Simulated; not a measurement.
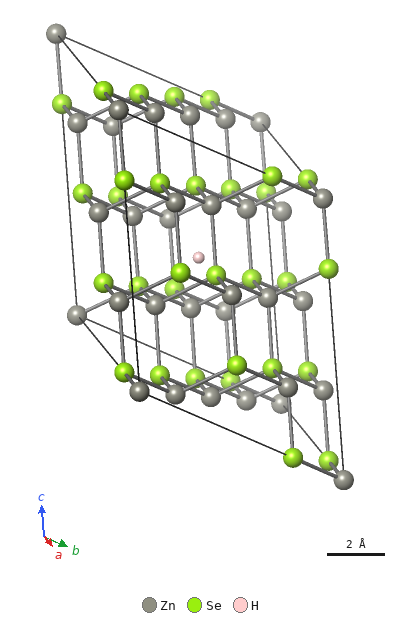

**Figure 1.** The starting structure (ball-and-stick view of the cell of the calculation, seen slightly off an axis). An atom can appear more than once, as a periodic image.

# Zn$_{16}$HSe$_{16}$ (charge +1): geometry relaxation (part 1 of 4)

System: Zn$_{16}$HSe$_{16}$ (defect cell, 33 atoms in the cell, total charge +1).
Method: DFT PBE, scalar-relativistic, plane waves, PAW, no spin polarisation.

The structure derives from a Materials Project entry. It belongs to a series of runs on one base structure; here: H interstitial, charge +1, atoms relaxed at the host's cell.

Log
```
Engine: dft, x86_64-unknown-linux-gnu
Pseudopotentials: kind: paw
Pseudopotential: Zn, paw, valence charge 12, recommended cutoff 420 eV (normal), Zn.paw
Pseudopotential: Se, paw, valence charge 16, recommended cutoff 420 eV (normal), Se.paw
Pseudopotential: H, paw, valence charge 1, recommended cutoff 420 eV (normal), H.paw
Functional definition: PBE
  parameter kappa = 0.804
  parameter beta = 0.06672455060314922
  exchange = pbe_x(kappa = kappa, mu = beta*pi^2/3)
  correlation = pbe_c(beta = beta)
Crystal: 33 atoms, lattice volume = 753.224 Å³
Basis set: ecut = 420 eV, 14771 PW (Γ), exchange–correlation on 144×144×144 points (8 copies of the dense FFT grid, shifted against one another)
Bands: 269, of which v1, the nominal top of the filled ones, is band 224 counted from 1 (223 counted from 0)
Symmetry: 1 space group operations
Space group: P1 (ITA 1), of the structure as read, at distance tolerance 9.1e-5 Å
k-points: 4 of 8 (time reversal used)
Non-local potential: Zn, projectors of the file, l = 0: 2, l = 1: 2, l = 2: 3, l = 3: 1
Non-local potential: Se, projectors of the file, l = 0: 2, l = 1: 2, l = 2: 3, l = 3: 1
Non-local potential: H, projectors of the file, l = 0: 2, l = 1: 1
PAW form: soft (Blöchl's): semilocal exchange-correlation on the pseudo side does not see the compensation charge
PAW one-centre angular grid: Zn, 590 points (default); XC on 64 Gauss nodes
PAW one-centre angular grid: Se, 590 points (default); XC on 64 Gauss nodes
PAW one-centre angular grid: H, 110 points (default); XC on 64 Gauss nodes
Initial density: superposition of atomic densities (neutral atoms scaled as one to the charged cell's electrons: chi_scale 0, normalization atom), corrected by the library's trained network
Initial wavefunctions: pseudopotential atomic-orbital guess
Functional: x = pbe(κ = 0.804, μ = 0.2195149727645171), c = pbe(β = 0.06672455060314922)
SCF iter   1: F=—  HF=-140653.524736 eV  |F-HF|=—  |Δ(HF+E_count)|=         —  Δρ=1.53e-2  dr2=2.80e0  ethr=1.77e-3  ⟨swp⟩=6.0  Hψ=4196  notcnv=0  defer=7
preconditioner: auto → Resta (q_TF=auto, 2.502 Å⁻¹)  ε∞=5.4  [insulator: Δε(μ)=1.552 eV  Ē_g=10.904 eV  σ=0.010 eV  W_gap=1.00  n_scr=200 (ndim 8)  ℏωp=23.0 eV  f_vac=0.125  D(μ)=0.00/eV (n_scr^D=0)  ε∞_Penn≈5.4]
SCF iter   2: F=—  HF=-140652.845010 eV  |F-HF|=—  |Δ(HF+E_count)|=   6.80e-1  Δρ=4.91e-3  dr2=3.58e-1  ethr=6.25e-4  ⟨swp⟩=3.8  Hψ=1777  notcnv=0  defer=154
SCF iter   3: F=—  HF=-140652.743854 eV  |F-HF|=—  |Δ(HF+E_count)|=   1.01e-1  Δρ=3.00e-3  dr2=5.70e-2  ethr=7.99e-5  ⟨swp⟩=3.0  Hψ=1476  notcnv=0  defer=154
SCF iter   4: F=—  HF=-140652.719435 eV  |F-HF|=—  |Δ(HF+E_count)|=   2.44e-2  Δρ=1.22e-3  dr2=9.56e-3  ethr=1.27e-5  ⟨swp⟩=2.8  Hψ=1463  notcnv=0  defer=154
SCF iter   5: F=—  HF=-140652.719230 eV  |F-HF|=—  |Δ(HF+E_count)|=   2.05e-4  Δρ=2.73e-4  dr2=8.45e-4  ethr=2.13e-6  ⟨swp⟩=2.0  Hψ=1842  notcnv=0  defer=154
SCF iter   6: F=—  HF=-140652.719050 eV  |F-HF|=—  |Δ(HF+E_count)|=   1.80e-4  Δρ=1.00e-4  dr2=1.04e-4  ethr=1.89e-7  ⟨swp⟩=2.0  Hψ=1822  notcnv=0  defer=154
SCF iter   7: F=—  HF=-140652.719053 eV  |F-HF|=—  |Δ(HF+E_count)|=   2.86e-6  Δρ=5.73e-5  dr2=2.91e-5  ethr=2.33e-8  ⟨swp⟩=2.0  Hψ=1738  notcnv=0  defer=154
SCF iter   8: F=—  HF=-140652.719071 eV  |F-HF|=—  |Δ(HF+E_count)|=   1.86e-5  Δρ=5.36e-5  dr2=1.53e-5  ethr=3.49e-9  ⟨swp⟩=16.2  Hψ=11485  notcnv=0
SCF iter   9: F=-140652.719065 eV  HF=-140652.719068 eV  |F-HF|=2.53e-6  |Δ(HF+E_count)|=   3.32e-6  Δρ=1.92e-5  dr2=4.88e-6  ethr=3.42e-9  ⟨swp⟩=10.5  Hψ=9601  notcnv=0
SCF 1 converged in 9 iterations: F = -140652.719065 eV  dr2 = 4.88e-6
  greatest PAW one-centre occupation: 1.000 electrons in one spin orbital (limit 2), on the Se atom at site 27 (counted from 0), in its partial waves of l = 2
relax step   1: F+E_penalty+E_count = -140652.71906532 eV  Δ(F+E_penalty+E_count) = +0.000e0 eV  max|allowed force component| = 5.596e-1 eV/Å  Δτ_max = 0.0000 Å  (9 SCF iters, dr2 threshold 1.56e-5 eV, accepted)
Initial density: handed on by an earlier stage of this run
Initial wavefunctions: those handed on with the density
iter 1 solved again at ethr=4.44e-5 eV; its pass at ethr=3.10e-3 eV (dr2=1.99e-1 eV) is discarded
SCF iter   1: F=—  HF=-140653.033578 eV  |F-HF|=—  |Δ(HF+E_count)|=         —  Δρ=5.89e-3  dr2=1.96e-1  ethr=4.44e-5  ⟨swp⟩=1.0  Hψ=3074  notcnv=0  defer=154
preconditioner: auto → Resta (q_TF=auto, 2.502 Å⁻¹)  ε∞=5.6  [insulator: Δε(μ)=0.946 eV  Ē_g=10.715 eV  σ=0.010 eV  W_gap=1.00  n_scr=200 (ndim 8)  ℏωp=23.0 eV  f_vac=0.127  D(μ)=0.00/eV (n_scr^D=0)  ε∞_Penn≈5.6]
SCF iter   2: F=—  HF=-140652.982640 eV  |F-HF|=—  |Δ(HF+E_count)|=   5.09e-2  Δρ=2.80e-3  dr2=3.52e-2  ethr=4.37e-5  ⟨swp⟩=2.0  Hψ=1460  notcnv=0  defer=154
SCF iter   3: F=—  HF=-140652.974519 eV  |F-HF|=—  |Δ(HF+E_count)|=   8.12e-3  Δρ=5.83e-4  dr2=1.72e-3  ethr=7.87e-6  ⟨swp⟩=2.8  Hψ=1854  notcnv=0  defer=154
SCF iter   4: F=—  HF=-140652.974272 eV  |F-HF|=—  |Δ(HF+E_count)|=   2.46e-4  Δρ=3.53e-4  dr2=6.64e-4  ethr=3.85e-7  ⟨swp⟩=2.0  Hψ=1920  notcnv=0  defer=154
SCF iter   5: F=—  HF=-140652.974147 eV  |F-HF|=—  |Δ(HF+E_count)|=   1.26e-4  Δρ=8.97e-5  dr2=7.04e-5  ethr=1.48e-7  ⟨swp⟩=2.0  Hψ=1472  notcnv=0  defer=154
SCF iter   6: F=-140652.974156 eV  HF=-140652.974152 eV  |F-HF|=4.47e-6  |Δ(HF+E_count)|=   4.99e-6  Δρ=3.30e-5  dr2=1.29e-5  ethr=4.37e-9  ⟨swp⟩=16.5  Hψ=11870  notcnv=0
SCF 2 converged in 6 iterations: F = -140652.974156 eV  dr2 = 1.29e-5
[... from here on the iterations of each SCF are left out, up to the last one ...]
relax step   2: F+E_penalty+E_count = -140652.97415609 eV  Δ(F+E_penalty+E_count) = -2.551e-1 eV  max|allowed force component| = 4.731e-1 eV/Å  Δτ_max = 0.1223 Å  (6 SCF iters, dr2 threshold 1.96e-5 eV, accepted)
preconditioner: auto → Resta (q_TF=auto, 2.502 Å⁻¹)  ε∞=5.6  [insulator: Δε(μ)=1.051 eV  Ē_g=10.715 eV  σ=0.010 eV  W_gap=1.00  n_scr=200 (ndim 8)  ℏωp=23.0 eV  f_vac=0.127  D(μ)=0.00/eV (n_scr^D=0)  ε∞_Penn≈5.6]
SCF 3 converged in 6 iterations: F = -140653.076654 eV  dr2 = 2.98e-6
relax step   3: F+E_penalty+E_count = -140653.07665442 eV  Δ(F+E_penalty+E_count) = -1.025e-1 eV  max|allowed force component| = 7.520e-1 eV/Å  Δτ_max = 0.1125 Å  (6 SCF iters, dr2 threshold 1.40e-5 eV, accepted)
preconditioner: auto → Resta (q_TF=auto, 2.502 Å⁻¹)  ε∞=5.6  [insulator: Δε(μ)=1.410 eV  Ē_g=10.721 eV  σ=0.010 eV  W_gap=1.00  n_scr=200 (ndim 8)  ℏωp=23.0 eV  f_vac=0.127  D(μ)=0.00/eV (n_scr^D=0)  ε∞_Penn≈5.6]
SCF 4 converged in 6 iterations: F = -140653.367146 eV  dr2 = 8.35e-6
relax step   4: F+E_penalty+E_count = -140653.36714629 eV  Δ(F+E_penalty+E_count) = -2.905e-1 eV  max|allowed force component| = 1.017e0 eV/Å  Δτ_max = 0.1930 Å  (6 SCF iters, dr2 threshold 1.00e-4 eV, accepted)
preconditioner: auto → Resta (q_TF=auto, 2.502 Å⁻¹)  ε∞=5.6  [insulator: Δε(μ)=1.706 eV  Ē_g=10.738 eV  σ=0.010 eV  W_gap=1.00  n_scr=200 (ndim 8)  ℏωp=23.0 eV  f_vac=0.127  D(μ)=0.00/eV (n_scr^D=0)  ε∞_Penn≈5.6]
SCF 5 converged in 5 iterations: F = -140653.672724 eV  dr2 = 2.13e-5
relax step   5: F+E_penalty+E_count = -140653.67272429 eV  Δ(F+E_penalty+E_count) = -3.056e-1 eV  max|allowed force component| = 9.062e-1 eV/Å  Δτ_max = 0.2000 Å  (5 SCF iters, dr2 threshold 1.00e-4 eV, accepted)
preconditioner: auto → Resta (q_TF=auto, 2.502 Å⁻¹)  ε∞=5.6  [insulator: Δε(μ)=2.181 eV  Ē_g=10.758 eV  σ=0.010 eV  W_gap=1.00  n_scr=200 (ndim 8)  ℏωp=23.0 eV  f_vac=0.127  D(μ)=0.00/eV (n_scr^D=0)  ε∞_Penn≈5.6]
SCF 6 converged in 6 iterations: F = -140654.053450 eV  dr2 = 1.14e-5
relax step   6: F+E_penalty+E_count = -140654.05345034 eV  Δ(F+E_penalty+E_count) = -3.807e-1 eV  max|allowed force component| = 4.511e-1 eV/Å  Δτ_max = 0.1915 Å  (6 SCF iters, dr2 threshold 1.00e-4 eV, accepted)
preconditioner: auto → Resta (q_TF=auto, 2.502 Å⁻¹)  ε∞=5.5  [insulator: Δε(μ)=2.663 eV  Ē_g=10.791 eV  σ=0.010 eV  W_gap=1.00  n_scr=200 (ndim 8)  ℏωp=23.0 eV  f_vac=0.127  D(μ)=0.00/eV (n_scr^D=0)  ε∞_Penn≈5.5]
SCF 7 converged in 6 iterations: F = -140654.338599 eV  dr2 = 2.42e-5
relax step   7: F+E_penalty+E_count = -140654.33859875 eV  Δ(F+E_penalty+E_count) = -2.851e-1 eV  max|allowed force component| = 2.272e-1 eV/Å  Δτ_max = 0.2000 Å  (6 SCF iters, dr2 threshold 5.04e-5 eV, accepted)
preconditioner: auto → Resta (q_TF=auto, 2.502 Å⁻¹)  ε∞=5.5  [insulator: Δε(μ)=2.841 eV  Ē_g=10.784 eV  σ=0.010 eV  W_gap=1.00  n_scr=200 (ndim 8)  ℏωp=23.0 eV  f_vac=0.127  D(μ)=0.00/eV (n_scr^D=0)  ε∞_Penn≈5.5]
SCF 8 converged in 7 iterations: F = -140654.411819 eV  dr2 = 1.44e-6
relax step   8: F+E_penalty+E_count = -140654.41181897 eV  Δ(F+E_penalty+E_count) = -7.322e-2 eV  max|allowed force component| = 1.645e-1 eV/Å  Δτ_max = 0.2000 Å  (7 SCF iters, dr2 threshold 1.28e-5 eV, accepted)
preconditioner: auto → Resta (q_TF=auto, 2.502 Å⁻¹)  ε∞=5.5  [insulator: Δε(μ)=2.813 eV  Ē_g=10.779 eV  σ=0.010 eV  W_gap=1.00  n_scr=200 (ndim 8)  ℏωp=23.0 eV  f_vac=0.127  D(μ)=0.00/eV (n_scr^D=0)  ε∞_Penn≈5.5]
SCF 9 converged in 7 iterations: F = -140654.448492 eV  dr2 = 7.09e-7
relax step   9: F+E_penalty+E_count = -140654.44849153 eV  Δ(F+E_penalty+E_count) = -3.667e-2 eV  max|allowed force component| = 4.125e-1 eV/Å  Δτ_max = 0.1951 Å  (7 SCF iters, dr2 threshold 6.87e-6 eV, accepted)
preconditioner: auto → Resta (q_TF=auto, 2.502 Å⁻¹)  ε∞=5.5  [insulator: Δε(μ)=2.776 eV  Ē_g=10.782 eV  σ=0.010 eV  W_gap=1.00  n_scr=200 (ndim 8)  ℏωp=23.0 eV  f_vac=0.128  D(μ)=0.00/eV (n_scr^D=0)  ε∞_Penn≈5.5]
SCF 10 converged in 6 iterations: F = -140654.498903 eV  dr2 = 4.40e-6
relax step  10: F+E_penalty+E_count = -140654.49890318 eV  Δ(F+E_penalty+E_count) = -5.041e-2 eV  max|allowed force component| = 2.970e-1 eV/Å  Δτ_max = 0.2000 Å  (6 SCF iters, dr2 threshold 8.92e-5 eV, accepted)
preconditioner: auto → Resta (q_TF=auto, 2.502 Å⁻¹)  ε∞=5.5  [insulator: Δε(μ)=2.776 eV  Ē_g=10.793 eV  σ=0.010 eV  W_gap=1.00  n_scr=200 (ndim 8)  ℏωp=23.0 eV  f_vac=0.128  D(μ)=0.00/eV (n_scr^D=0)  ε∞_Penn≈5.5]
SCF 11 converged in 5 iterations: F = -140654.556114 eV  dr2 = 4.20e-5
relax step  11: F+E_penalty+E_count = -140654.55611376 eV  Δ(F+E_penalty+E_count) = -5.721e-2 eV  max|allowed force component| = 1.650e-1 eV/Å  Δτ_max = 0.2000 Å  (5 SCF iters, dr2 threshold 4.57e-5 eV, accepted)
preconditioner: auto → Resta (q_TF=auto, 2.502 Å⁻¹)  ε∞=5.5  [insulator: Δε(μ)=2.755 eV  Ē_g=10.794 eV  σ=0.010 eV  W_gap=1.00  n_scr=200 (ndim 8)  ℏωp=23.0 eV  f_vac=0.129  D(μ)=0.00/eV (n_scr^D=0)  ε∞_Penn≈5.5]
SCF 12 converged in 6 iterations: F = -140654.582285 eV  dr2 = 3.77e-6
relax step  12: F+E_penalty+E_count = -140654.58228451 eV  Δ(F+E_penalty+E_count) = -2.617e-2 eV  max|allowed force component| = 7.867e-2 eV/Å  Δτ_max = 0.2000 Å  (6 SCF iters, dr2 threshold 8.40e-6 eV, accepted)
preconditioner: auto → Resta (q_TF=auto, 2.502 Å⁻¹)  ε∞=5.5  [insulator: Δε(μ)=2.728 eV  Ē_g=10.794 eV  σ=0.010 eV  W_gap=1.00  n_scr=200 (ndim 8)  ℏωp=23.0 eV  f_vac=0.129  D(μ)=0.00/eV (n_scr^D=0)  ε∞_Penn≈5.5]
SCF 13 converged in 7 iterations: F = -140654.591313 eV  dr2 = 3.84e-7
relax step  13: F+E_penalty+E_count = -140654.59131338 eV  Δ(F+E_penalty+E_count) = -9.029e-3 eV  max|allowed force component| = 6.105e-2 eV/Å  Δτ_max = 0.1795 Å  (7 SCF iters, dr2 threshold 1.41e-6 eV, accepted)
preconditioner: auto → Resta (q_TF=auto, 2.502 Å⁻¹)  ε∞=5.5  [insulator: Δε(μ)=2.724 eV  Ē_g=10.795 eV  σ=0.010 eV  W_gap=1.00  n_scr=200 (ndim 8)  ℏωp=23.0 eV  f_vac=0.129  D(μ)=0.00/eV (n_scr^D=0)  ε∞_Penn≈5.5]
SCF 14 converged in 6 iterations: F = -140654.592721 eV  dr2 = 3.08e-7
relax step  14: F+E_penalty+E_count = -140654.59272050 eV  Δ(F+E_penalty+E_count) = -1.407e-3 eV  max|allowed force component| = 6.827e-3 eV/Å  Δτ_max = 0.0581 Å  (6 SCF iters, dr2 threshold 8.48e-7 eV, accepted)
preconditioner: auto → Resta (q_TF=auto, 2.502 Å⁻¹)  ε∞=5.5  [insulator: Δε(μ)=2.724 eV  Ē_g=10.793 eV  σ=0.010 eV  W_gap=1.00  n_scr=200 (ndim 8)  ℏωp=23.0 eV  f_vac=0.129  D(μ)=0.00/eV (n_scr^D=0)  ε∞_Penn≈5.5]
SCF 15 converged in 3 iterations: F = -140654.592721 eV  dr2 = 6.95e-8
relax step  15: F+E_penalty+E_count = -140654.59272072 eV  Δ(F+E_penalty+E_count) = -2.196e-7 eV  max|allowed force component| = 6.811e-3 eV/Å  Δτ_max = 0.0000 Å  (3 SCF iters, accepted)
SCF iter   1: F=—  HF=-140654.593313 eV  |F-HF|=—  |Δ(HF+E_count)|=         —  Δρ=5.33e-4  dr2=9.81e-4  ethr=2.37e-6  ⟨swp⟩=3.0  Hψ=2790  notcnv=0  defer=157
preconditioner: auto → Resta (q_TF=auto, 2.502 Å⁻¹)  ε∞=5.5  [insulator: Δε(μ)=2.721 eV  Ē_g=10.794 eV  σ=0.010 eV  W_gap=1.00  n_scr=200 (ndim 8)  ℏωp=23.0 eV  f_vac=0.129  D(μ)=0.00/eV (n_scr^D=0)  ε∞_Penn≈5.5]
SCF iter   2: F=—  HF=-140654.593184 eV  |F-HF|=—  |Δ(HF+E_count)|=   1.29e-4  Δρ=2.86e-4  dr2=2.80e-4  ethr=2.19e-7  ⟨swp⟩=2.0  Hψ=1564  notcnv=0  defer=157
SCF iter   3: F=—  HF=-140654.593161 eV  |F-HF|=—  |Δ(HF+E_count)|=   2.33e-5  Δρ=3.43e-5  dr2=6.99e-6  ethr=6.24e-8  ⟨swp⟩=2.0  Hψ=1488  notcnv=0  defer=157
SCF iter   4: F=—  HF=-140654.592800 eV  |F-HF|=—  |Δ(HF+E_count)|=   3.60e-4  Δρ=3.13e-5  dr2=4.60e-6  ethr=1.56e-9  ⟨swp⟩=3.0  Hψ=1835  notcnv=0  defer=157
SCF iter   5: F=—  HF=-140654.592798 eV  |F-HF|=—  |Δ(HF+E_count)|=   2.45e-6  Δρ=5.32e-6  dr2=3.41e-7  ethr=1.03e-9  ⟨swp⟩=3.0  Hψ=1455  notcnv=0  defer=157
SCF iter   6: F=-140654.592798 eV  HF=-140654.592798 eV  |F-HF|=5.61e-8  |Δ(HF+E_count)|=   2.19e-7  Δρ=2.37e-6  dr2=9.81e-8  ethr=2.23e-11  ⟨swp⟩=14.0  Hψ=9341  notcnv=0
SCF 16 converged in 6 iterations: F = -140654.592798 eV  dr2 = 9.81e-8
relax step  16: F+E_penalty+E_count = -140654.59279830 eV  Δ(F+E_penalty+E_count) = -7.758e-5 eV  max|allowed force component| = 9.384e-3 eV/Å  Δτ_max = 0.0293 Å  (6 SCF iters, accepted)
```

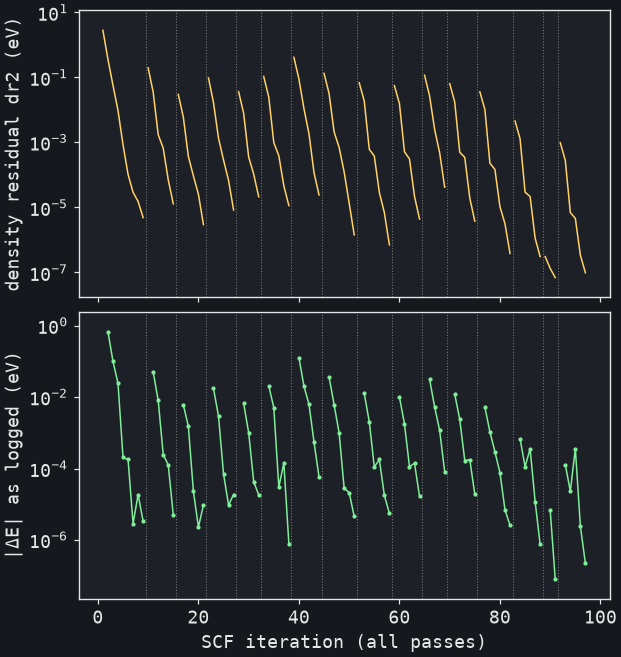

**Figure 2.** Convergence of the self-consistent field: density residual dr2 and size of the energy change against the SCF iteration. The dotted lines part the SCF passes of the relaxation: geometry steps, rejected trials and re-solves on a re-selected basis. The 16 passes take 3 to 9 iterations each, 97 in all.

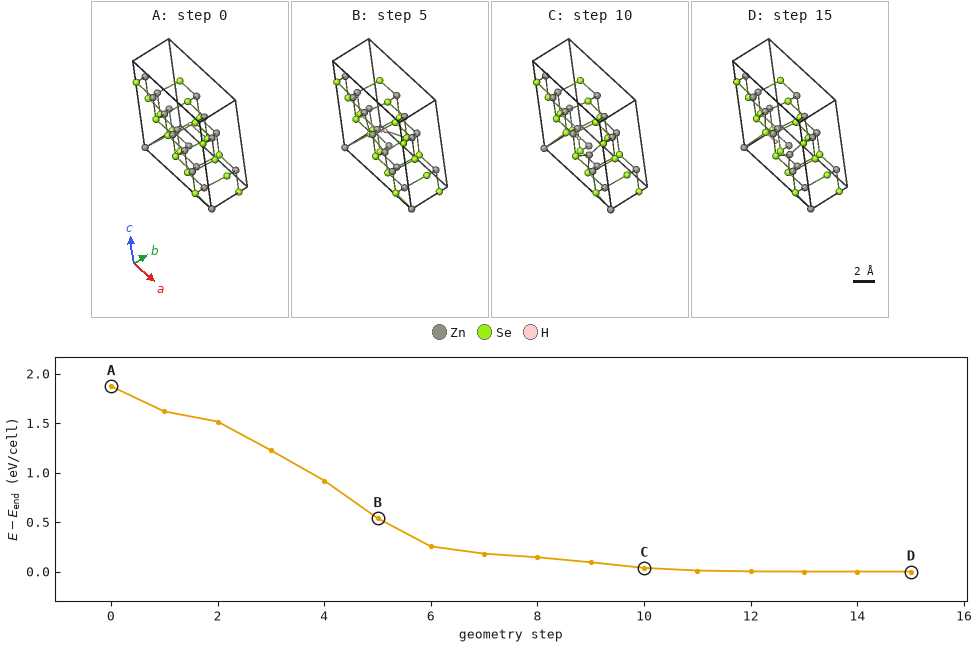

**Figure 3.** Frames of the relaxation (ball-and-stick view of the cell of the calculation (origin shifted), seen slightly off an axis) above the curves, on which the letters mark them (the first geometry is step 0 here and step 1 in the log).

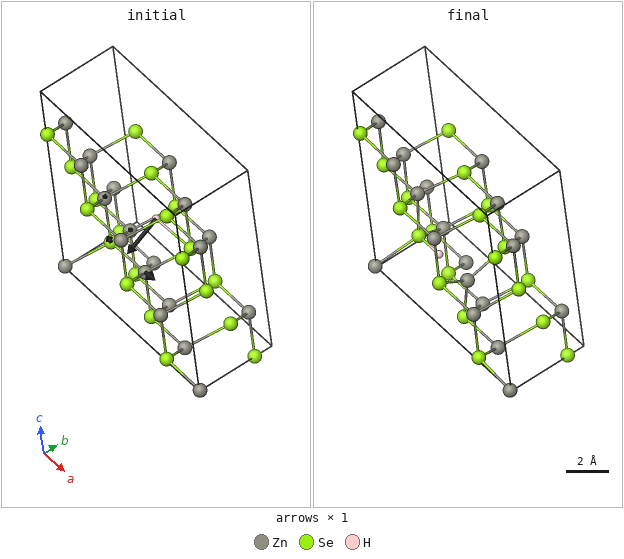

**Figure 4.** Before (left) and after (right) the relaxation, at one scale (ball-and-stick view of the cell of the calculation (origin shifted), seen slightly off an axis). The black arrows give the displacements, at true length. H33 moves most: 2.21 Å. Largest moves by element: H 2.21 Å, Zn 0.72 Å, Se 0.42 Å. The cell stays as it was. Among the contacts that change: Zn12–Se28 2.460 → 3.581 Å, Se28–H33 2.434 → 1.490 Å, Se22–H33 2.485 → 3.282 Å, Zn12–Se29 2.520 → 2.400 Å. New near contacts form: Se28–H33 (2.43 → 1.49 Å). Near contacts open: Zn12–Se28 (2.46 → 3.58 Å). Among the angles that change: Zn12–Se29–Zn13 110.0° → 93.1°, Se17–Zn1–Se28 110.0° → 98.0°, Se22–Zn12–Se29 108.1° → 119.6°. Over 15 geometry steps the energy falls by 1.874 eV per cell of the calculation. The largest force component goes from 0.56 to 0.0094 eV/Å. (Atoms are counted from 1 in the order of the input.)

```
SCF converged after 6 iterations
Free energy (F): -140654.592798 eV
Harris-Foulkes:  -140654.592798 eV  (|F-HF|=5.61e-8)
Internal energy: -140654.592798 eV  (E = F + TS)
E sigma→0 (E₀):  -140654.592798 eV
Fermi energy:    7.297472 eV
--- Per-component energies (eV) ---
  E_band       = -6271.442417
  E_kinetic    = 3995.315375
  E_local      = -71334.246212  (includes V_loc(G=0)·N_el)
  E_nonlocal   = 298.036338
  E_hartree    = 33013.076690
  E_xc         = -3858.304736
  E_vxc        = -2396.822126  (∫ρ·V_xc dr)
  E_paw        = -59834.828157  (= ΣΔE_a)
  E_vpaw       = -2859.862721  (= ΣTr[D̂ρ^β])
  E_aug_tail   = -0.016335  (compensation charges beyond the density's cutoff)
  E_ewald      = -42933.625761
  E_smearing   = -0.000000  (= −TS)
  E_closure    = 0.000000  (closes the sum)
  E_deformation_potential = 12.099756  (in the stress; not in F)
  Σ components = -140654.592798   (vs F -140654.592798, Δ=0.00e0)
```

Timing: a run of the PBE relaxation behind this (33 atoms in its input) took 5.2 min (wall time) on 4 threads of Intel Xeon 6975P-C (Granite Rapids), with a peak memory of 3.8 GiB. The command was `dft run input.yaml --threads 4 --pin off --max-ram 10240MiB --backend cpu --events-out ev --progress --plain --runs-dir out`. The machine was shared, and the program was a development build.
